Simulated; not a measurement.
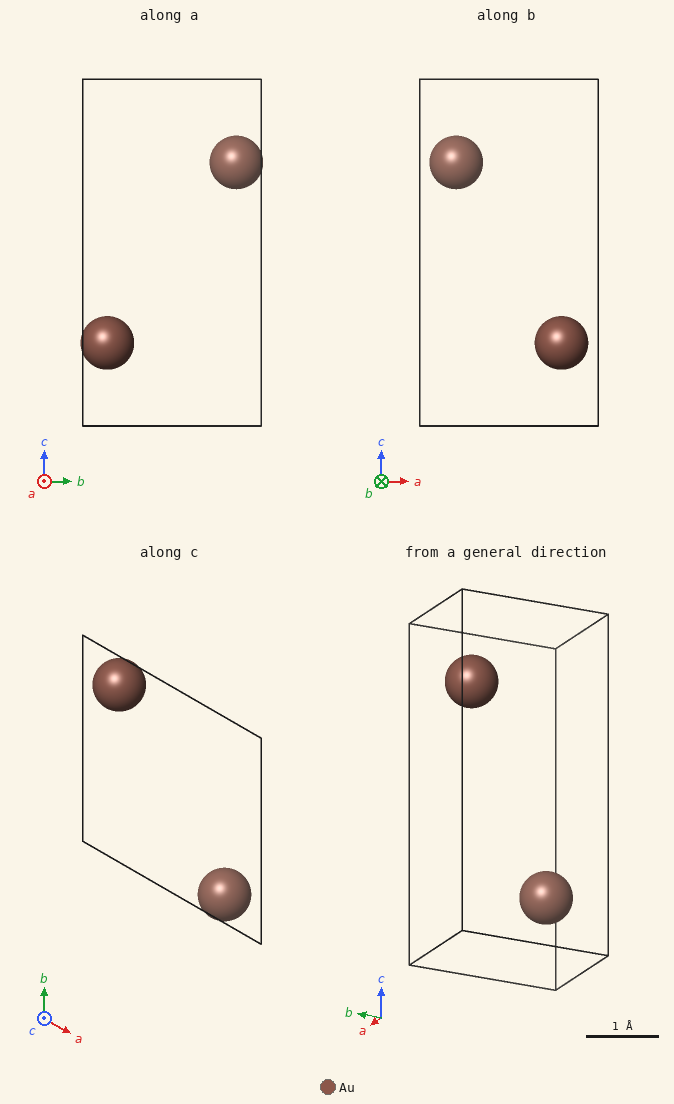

The figure gives a ball-and-stick picture of the atoms, viewed along the a axis, along the b axis, along the c axis and from a general direction. The outline marks the conventional unit cell.

Unit-cell dimensions: a = 2.90 Å, b = 2.90 Å, c = 4.88 Å, α = 90.00°, β = 90.00°, γ = 120.00°.

Q: What is the number of atoms per cell?

A: 2 (gold), counting shared atoms by their share.

Q: Which space group does it belong to?

A: P-1 (No. 2), with Au on 2i.

The initial geometry was a structure as deposited in the Crystallography Open Database. The cell was then strained or its atoms displaced on purpose. It was run through an electronic-structure code as a DFT input.

At this level of theory the run's own cell isn't at rest (force components up to 0.7 eV/Å), so its distances can differ from those at equilibrium, the more so the softer the solid.

Timing: the r2SCAN single point behind this (2 atoms in its input) needed 64 s of wall time on one thread of AMD EPYC 9R45 (Zen 5), with a peak memory of 1.4 GiB. The host was shared, and the program was a development build.
